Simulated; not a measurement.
System: ZnO, space group P6_3mc (No. 186).

Structure:
```
Zn O
1.0
     3.24931    0.00000    0.00000
    -1.62465    2.81398    0.00000
     0.00000    0.00000    5.20571
Zn O
2 2
Direct
  0.33333 0.66667 0.50000
  0.66667 0.33333 0.00000
  0.66667 0.33333 0.37901
  0.33333 0.66667 0.87901
```

Computed with an electronic-structure code: volume and cell lengths of one structure relaxed by several density functionals; plane waves with PAW datasets, Γ-centred k mesh. All runs: no spin polarisation.

occupations Gaussian; smearing width 0.02 eV.

The space group named is that of the starting cell.

Describe the result: the volume by functional. The cases: PBE+D3(BJ); LDA; PBE.

LDA gives 11.332 Å³/atom, PBE+D3(BJ) 12.057 Å³/atom and PBE 12.326 Å³/atom.

```json
{"functional": "PBE+D3(BJ)", "volume (Å³/atom)": "12.057", "gap on the k mesh (eV)": "0.776"}
{"functional": "LDA", "volume (Å³/atom)": "11.332", "gap on the k mesh (eV)": "0.801"}
{"functional": "PBE", "volume (Å³/atom)": "12.326", "gap on the k mesh (eV)": "0.744"}
```

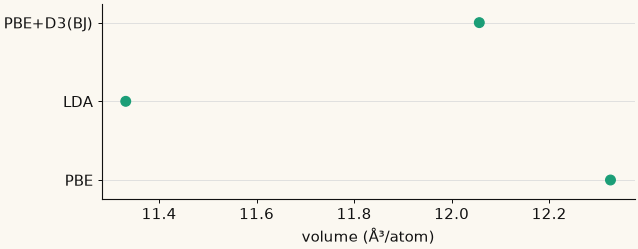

Wall-clock times with 4 atoms in the input, where recorded: PBE cell relaxation, 45 s; PBE+D3(BJ) cell relaxation, 77 s; LDA cell relaxation, 92 s. They ran on one thread of Arm Neoverse V1. Each time covers all that its run computed. The hosts were shared, so the times are rough. The program was a development build.
